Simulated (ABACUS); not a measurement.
## Fe: geometry relaxation (part 1 of 3)

System: Fe (P6₃/mmc, 2 atoms in the cell).
Method: Kohn-Sham DFT of a periodic cell, PBEsol, SPMS ONCV 1.0 PBE, spin-polarised (ABACUS 3.10.1).

The structure derives from a Materials Project entry.

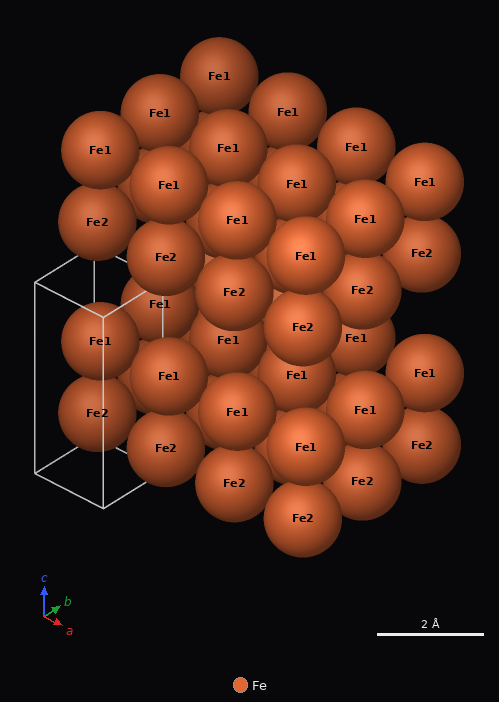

**Figure 1.** The starting structure (spheres-only view of the cell of the calculation, repeated 4 × 3 × 2, seen at an oblique angle; atoms are numbered from 1 in the order of the input).

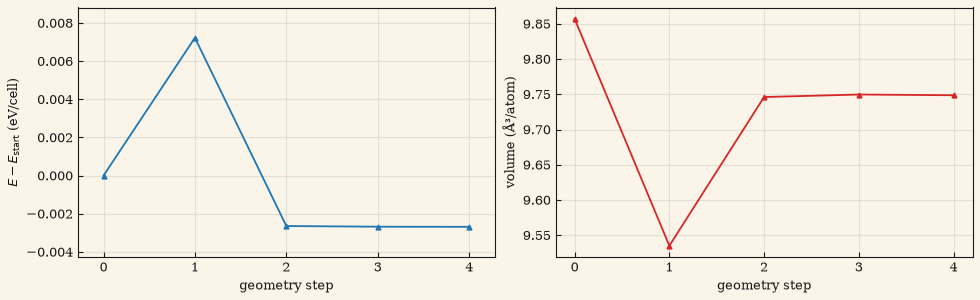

**Figure 2.** Progress of the relaxation, step by step (steps are counted from 0).

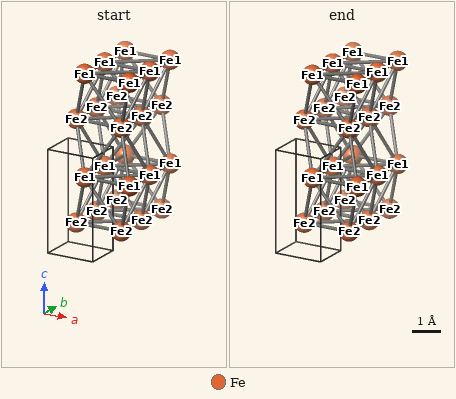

**Figure 3.** Before (left) and after (right) the relaxation, at one scale (ball-and-stick view of the cell of the calculation, repeated 2 × 3 × 2, seen slightly off an axis). Over 4 geometry steps the energy falls by 2.7 meV per cell of the calculation. All forces vanish by symmetry, so only the cell relaxes. The pressure goes from −3.58 to −0.03 GPa. The atoms keep their places relative to the cell (all moves are under 0.005 Å). The volume changes by −1.1 %, with a = b 2.434 → 2.428 Å (−0.3 %), c 3.842 → 3.819 Å (−0.6 %). Distances before and after: Fe1–Fe2 2.380 → 2.369 Å, Fe1–Fe1 2.434 → 2.428 Å. The space group stays P6_3/mmc (No. 194). (Atoms are counted from 1 in the order of the input.)

These pictures come from the run below.

Input
```python
"""ABACUS run from a structure file: ASE reads it, the script writes STRU, KPT and INPUT."""
import re
import subprocess
from ase.io import read
from ase.units import Bohr

atoms = read("Fe.cif")
atoms = atoms[(-atoms.numbers).argsort(kind="stable")]  # ABACUS lists atoms element by element
pseudo = {'Fe': '26_Fe_16_2.0_2.5_pbe_n_v1.0.upf'}
orbital = {}
magmoms = [3.0, 3.0]
kmesh = [10, 10, 6]
params = {
    'suffix': 'Fe',
    'calculation': 'cell-relax',
    'basis_type': 'pw',
    'pseudo_dir': './',
    'symmetry': 1,
    'dft_functional': 'pbesol',
    'ecutwfc': 90,
    'pseudo_rcut': 10,
    'nspin': 2,
    'nbands': 23,
    'ks_solver': 'dav',
    'smearing_method': 'fd',
    'smearing_sigma': 0.00367493,
    'scf_thr': 1e-08,
    'scf_nmax': 100,
    'mixing_type': 'broyden',
    'mixing_beta': 0.4,
    'cal_force': 1,
    'cal_stress': 1,
    'relax_nmax': 60,
    'force_thr_ev': 0.02,
    'relax_method': 'cg',
    'out_stru': 1,
    'stress_thr': 1,
    'kpar': 4,
}

symbols = atoms.get_chemical_symbols()
elements = list(dict.fromkeys(symbols))
lines = ["ATOMIC_SPECIES"] + [f"{e} {atoms.get_masses()[symbols.index(e)]:.4f} {pseudo[e]}" for e in elements]
if orbital:
    lines += ["", "NUMERICAL_ORBITAL"] + [orbital[e] for e in elements]
lines += ["", "LATTICE_CONSTANT", f"{1 / Bohr:.10f}", "", "LATTICE_VECTORS"]
lines += [" ".join(f"{x:.10f}" for x in v) for v in atoms.cell]
lines += ["", "ATOMIC_POSITIONS", "Direct"]
for e in elements:
    lines += ["", e, "0.0", str(symbols.count(e))]
    for i, p in enumerate(atoms.get_scaled_positions(wrap=False)):
        if symbols[i] == e:
            mag = "" if magmoms is None else " mag " + " ".join(str(x) for x in (magmoms[i] if isinstance(magmoms[i], list) else [magmoms[i]]))
            lines.append(" ".join(f"{x:.10f}" for x in p) + " 1 1 1" + mag)
open("STRU", "w").write("\n".join(lines) + "\n")
open("KPT", "w").write("K_POINTS\n0\nGamma\n%d %d %d 0 0 0\n" % tuple(kmesh))
open("INPUT", "w").write("INPUT_PARAMETERS\n" + "".join(f"{k:<20s}{v}\n" for k, v in params.items()))

done = subprocess.run(['mpirun', '-np', '4', 'abacus'])
if done.returncode:
    raise SystemExit(done.returncode)
log = open("OUT.Fe/running_cell-relax.log").read()
print("final energy (eV):", re.findall(r"FINAL_ETOT_IS (\S+)", log))
```

File Fe.cif
```
data_Fe
_cell_length_a 2.43415759
_cell_length_b 2.43415759
_cell_length_c 3.84193447
_cell_angle_alpha 90.00000000
_cell_angle_beta 90.00000000
_cell_angle_gamma 120.00000000
_space_group_name_H-M_alt 'P1'
_space_group_name_Hall 'P 1'
_space_group_IT_number 1
loop_
_space_group_symop_operation_xyz
'x,y,z'
loop_
_atom_site_label
_atom_site_type_symbol
_atom_site_symmetry_multiplicity
_atom_site_Wyckoff_symbol
_atom_site_fract_x
_atom_site_fract_y
_atom_site_fract_z
_atom_site_occupancy
Fe1 Fe 1 a 0.6666666667 0.3333333333 0.7500000000 1
Fe2 Fe 1 a 0.3333333333 0.6666666667 0.2500000000 1
```

File INPUT
```
INPUT_PARAMETERS
suffix              Fe
calculation         cell-relax
basis_type          pw
pseudo_dir          ./
symmetry            1
dft_functional      pbesol
ecutwfc             90
pseudo_rcut         10
nspin               2
nbands              23
ks_solver           dav
smearing_method     fd
smearing_sigma      0.00367493
scf_thr             1e-08
scf_nmax            100
mixing_type         broyden
mixing_beta         0.4
cal_force           1
cal_stress          1
relax_nmax          60
force_thr_ev        0.02
relax_method        cg
out_stru            1
stress_thr          1
kpar                4
```

File STRU
```
ATOMIC_SPECIES
Fe 55.8450 26_Fe_16_2.0_2.5_pbe_n_v1.0.upf

LATTICE_CONSTANT
1.8897261258

LATTICE_VECTORS
2.4341575900 0.0000000000 0.0000000000
-1.2170787950 2.1080423098 0.0000000000
0.0000000000 0.0000000000 3.8419344700

ATOMIC_POSITIONS
Direct

Fe
0.0
2
0.6666666667 0.3333333333 0.7500000000 1 1 1 mag 3.0
0.3333333333 0.6666666667 0.2500000000 1 1 1 mag 3.0
```

File KPT
```
K_POINTS
0
Gamma
10 10 6 0 0 0
```

Launch command:
```bash
OMP_NUM_THREADS=1 python run_abacus.py > log
```

Output
```
ABACUS v3.10.1

               Atomic-orbital Based Ab-initio Computation at UStc

 ------------------------------------------------------------------------------------

 READING GENERAL INFORMATION
                           global_out_dir = OUT.Fe/
                           global_in_card = INPUT
                               pseudo_dir = ./
                              orbital_dir =
                                    DSIZE = 4
                                    GSIZE = 1

 READING UNITCELL INFORMATION
                                    ntype = 1
                  lattice constant (Bohr) = 1.88973
              lattice constant (Angstrom) = 1

 READING ATOM TYPE 1
                               atom label = Fe
                      L=0, number of zeta = 1
                      L=1, number of zeta = 1
                      L=2, number of zeta = 1
             number of atom for this type = 2
               magnetization of element 1 = 3

                        TOTAL ATOM NUMBER = 2
DIRECT COORDINATES
    atom                   x                   y                   z     mag                  vx                  vy                  vz
taud_Fe1            0.6666666667        0.3333333333        0.7500000000  3.0000        0.0000000000        0.0000000000        0.0000000000
taud_Fe2            0.3333333333        0.6666666667        0.2500000000  3.0000        0.0000000000        0.0000000000        0.0000000000

                          Volume (Bohr^3) = 133.038
                             Volume (A^3) = 19.7141

 Lattice vectors: (Cartesian coordinate: in unit of a_0)
             +2.43416                  +0                  +0
             -1.21708            +2.10804                  +0
                   +0                  +0            +3.84193
 Reciprocal vectors: (Cartesian coordinate: in unit of 2 pi/a_0)
             +0.41082           +0.237187                  -0
                   -0           +0.474374                  -0
                   +0                  -0           +0.260286
 The esolver type has been set to : ksdft_pw

                PAO radial cut off (Bohr) = 10

 Read in pseudopotential file is 26_Fe_16_2.0_2.5_pbe_n_v1.0.upf
                     pseudopotential type = NC
          exchange-correlation functional = PBE
                 nonlocal core correction = 1
                        valence electrons = 16
                                     lmax = 2
                           number of zeta = 4
                     number of projectors = 6
                           L of projector = 0
                           L of projector = 0
                           L of projector = 1
                           L of projector = 1
                           L of projector = 2
                           L of projector = 2
 XC functional updated to : pbesol
          exchange-correlation functional = PBESOL
     initial pseudo atomic orbital number = 20
 The readin total magnetization is 6

 SETUP THE ELECTRONS NUMBER
            electron number of element Fe = 16
      total electron number of element Fe = 32
            AUTOSET number of electrons:  = 32
                           occupied bands = 16
                                   NBANDS = 23
                                   NLOCAL = 18

%%%%%%%%%%%%%%%%%%%%%%%%%%%%%%%%%%%%%%%%%%%%%%%%%%%%%%%%%%%%%%%%%%%%%%%%%%%%%%%%%%%%%%%%%%%%%%%%%%%%%%%%%%
 Warning: the number of valence electrons in pseudopotential > 8 for Fe: [Ar] 3d6 4s2
 Pseudopotentials with additional electrons can yield (more) accurate outcomes, but may be less efficient.
 If you're confident that your chosen pseudopotential is appropriate, you can safely ignore this warning.
%%%%%%%%%%%%%%%%%%%%%%%%%%%%%%%%%%%%%%%%%%%%%%%%%%%%%%%%%%%%%%%%%%%%%%%%%%%%%%%%%%%%%%%%%%%%%%%%%%%%%%%%%%

 SETUP THE PLANE WAVE BASIS
 energy cutoff for charge/potential (unit:Ry) = 360
            fft grid for charge/potential = [ 27, 27, 45 ]
                        fft grid division = [ 1, 1, 1 ]
        big fft grid for charge/potential = [ 27, 27, 45 ]
                                     nbxx = 32805
                                     nrxx = 32805

 SETUP PLANE WAVES FOR CHARGE/POTENTIAL
                    number of plane waves = 15319
                         number of sticks = 517

 PARALLEL PW FOR CHARGE/POTENTIAL
     PROC   COLUMNS(POT)             PW
        1            517          15319
 --------------- sum -------------------
        1            517          15319
                            number of |g| = 796
                                  max |g| = 32.5583
                                  min |g| = 0

----------- Double Check Mixing Parameters Begin ------------
mixing_type: broyden
mixing_beta: 0.4
mixing_gg0: 1
mixing_gg0_min: 0.1
mixing_beta_mag: 1.6
mixing_gg0_mag: 0
mixing_ndim: 8
----------- Double Check Mixing Parameters End ------------

 LATTICE VECTORS: (CARTESIAN COORDINATE: IN UNIT OF A0)
             +2.43416                  +0                  +0
             -1.21708            +2.10804                  +0
                   +0                  +0            +3.84193
                       right hand lattice = 1
                                   NORM_A = 2.43416
                                   NORM_B = 2.43416
                                   NORM_C = 3.84193
                           ALPHA (DEGREE) = 90
                           BETA  (DEGREE) = 90
                           GAMMA (DEGREE) = 120

 The lattice vectors have been changed (STRU_SIMPLE.cif)

(for optimal symmetric configuration:)
                             BRAVAIS TYPE = 4
                     BRAVAIS LATTICE NAME = 04. Hexagonal cell
                                    ibrav = 4
                                    IBRAV = 4
                                  BRAVAIS = HEXAGONAL CELL
                       LATTICE CONSTANT A = 2.43416
                                C/A RATIO = 1.57834
Original cell was already a primitive cell.
                        ROTATION MATRICES = 24
              PURE POINT GROUP OPERATIONS = 12
                   SPACE GROUP OPERATIONS = 24
                                       C2 = 3
                                       C3 = 2
                                       C4 = 0
                                       C6 = 0
                                       S1 = 3
                                       S3 = 0
                                       S4 = 0
                                       S6 = 2
                              POINT GROUP = D_3d
                                       C2 = 7
                                       C3 = 2
                                       C4 = 0
                                       C6 = 2
                                       S1 = 7
                                       S3 = 2
                                       S4 = 0
                                       S6 = 2
               POINT GROUP IN SPACE GROUP = D_6h

 SETUP K-POINTS
                                    nspin = 2
                   Input type of k points = Monkhorst-Pack(Gamma)
                                   nkstot = 600
                       right hand lattice = 1
(for reciprocal lattice: )
                             BRAVAIS TYPE = 4
                     BRAVAIS LATTICE NAME = 04. Hexagonal cell
                                    ibrav = 4
                       right hand lattice = 1
(for k-lattice: )
                             BRAVAIS TYPE = 4
                     BRAVAIS LATTICE NAME = 04. Hexagonal cell
                                    ibrav = 4
                       right hand lattice = 1
                        ROTATION MATRICES = 24
                               nkstot_ibz = 56
K-POINTS REDUCTION ACCORDING TO SYMMETRY
     IBZ    DIRECT_X    DIRECT_Y    DIRECT_Z  WEIGHT  ibz2bz
       1  0.00000000  0.00000000  0.00000000  0.0017       0
       2 -0.10000000  0.10000000  0.00000000  0.0100       1
       3 -0.20000000  0.20000000  0.00000000  0.0100       2
       4 -0.30000000  0.30000000  0.00000000  0.0100       3
       5 -0.40000000  0.40000000  0.00000000  0.0100       4
       6  0.50000000  0.50000000  0.00000000  0.0050       5
       7 -0.10000000  0.20000000  0.00000000  0.0100      11
       8 -0.20000000  0.30000000  0.00000000  0.0200      12
       9 -0.30000000  0.40000000  0.00000000  0.0200      13
      10  0.50000000  0.40000000  0.00000000  0.0200      14
      11 -0.20000000  0.40000000  0.00000000  0.0100      22
      12  0.50000000  0.30000000  0.00000000  0.0200      23
      13  0.40000000  0.40000000  0.00000000  0.0100      24
      14  0.40000000  0.30000000  0.00000000  0.0100      33
      15  0.00000000  0.00000000  0.16666667  0.0033     100
      16 -0.10000000  0.10000000  0.16666667  0.0200     101
      17 -0.20000000  0.20000000  0.16666667  0.0200     102
      18 -0.30000000  0.30000000  0.16666667  0.0200     103
      19 -0.40000000  0.40000000  0.16666667  0.0200     104
      20  0.50000000  0.50000000  0.16666667  0.0100     105
      21 -0.10000000  0.20000000  0.16666667  0.0200     111
      22 -0.20000000  0.30000000  0.16666667  0.0400     112
      23 -0.30000000  0.40000000  0.16666667  0.0400     113
      24  0.50000000  0.40000000  0.16666667  0.0400     114
      25 -0.20000000  0.40000000  0.16666667  0.0200     122
      26  0.50000000  0.30000000  0.16666667  0.0400     123
      27  0.40000000  0.40000000  0.16666667  0.0200     124
      28  0.40000000  0.30000000  0.16666667  0.0200     133
      29  0.00000000  0.00000000  0.33333333  0.0033     200
      30 -0.10000000  0.10000000  0.33333333  0.0200     201
[... 26 further k points ...]

                               nkstot now = 56
[... K-POINTS DIRECT COORDINATES: 56 rows ...]

           k-point number in this process = 14
       minimum distributed K point number = 14
[... stars of the k points ...]
                             nks(nspin=2) = 28
                          nkstot(nspin=2) = 112

[... K-POINTS CARTESIAN COORDINATES: 28 rows ...]

[... K-POINTS DIRECT COORDINATES: 28 rows ...]

 SETUP PLANE WAVES FOR WAVE FUNCTIONS
     energy cutoff for wavefunc (unit:Ry) = 90
              fft grid for wave functions = [ 27, 27, 45 ]
                    number of plane waves = 2851
                         number of sticks = 163

 PARALLEL PW FOR WAVE FUNCTIONS
     PROC   COLUMNS(POT)             PW
        1            163           2851
 --------------- sum -------------------
        1            163           2851

 SETUP NONLOCAL PSEUDOPOTENTIALS IN PLANE WAVE BASIS
 Fe non-local projectors:
 projector 1 L=0
 projector 2 L=0
 projector 3 L=1
 projector 4 L=1
 projector 5 L=2
 projector 6 L=2
      TOTAL NUMBER OF NONLOCAL PROJECTORS = 36

 Init Non-Local PseudoPotential table :
 Init Non-Local-Pseudopotential done.

                                     npwx = 1929

 Make real space PAO into reciprocal space.
       max mesh points in Pseudopotential = 1001
     dq(describe PAO in reciprocal space) = 0.01
                                    max q = 1905

 number of pseudo atomic orbitals for Fe is 4
WARNING: norm of atomic wavefunction # 4 of atomic type Fe is 0.999905, renormalized

 -------------------------------------------
 STEP OF RELAXATION : 1
 -------------------------------------------
                                 init_chg = atomic

 PW ALGORITHM --------------- ION=   1  ELEC=   1--------------------------------
 Notice: Threshold on eigenvalues was too large.
 hsover_error=0.32 > DRHO=0.163876
 Origin diag ethr = 0.01
 New diag ethr = 0.000512112
          total magnetism (Bohr mag/cell) = 3.58815
       absolute magnetism (Bohr mag/cell) = 3.60404
                        nelec for spin up = 17.7941
                      nelec for spin down = 14.2059

 Density error is 0.165628607667
                          Error Threshold = 0.000512112463506
----------------------------------------------------------
     Energy           Rydberg                 eV
```

Hardware: 4 MPI ranks of Intel Xeon 6975P-C (Granite Rapids).
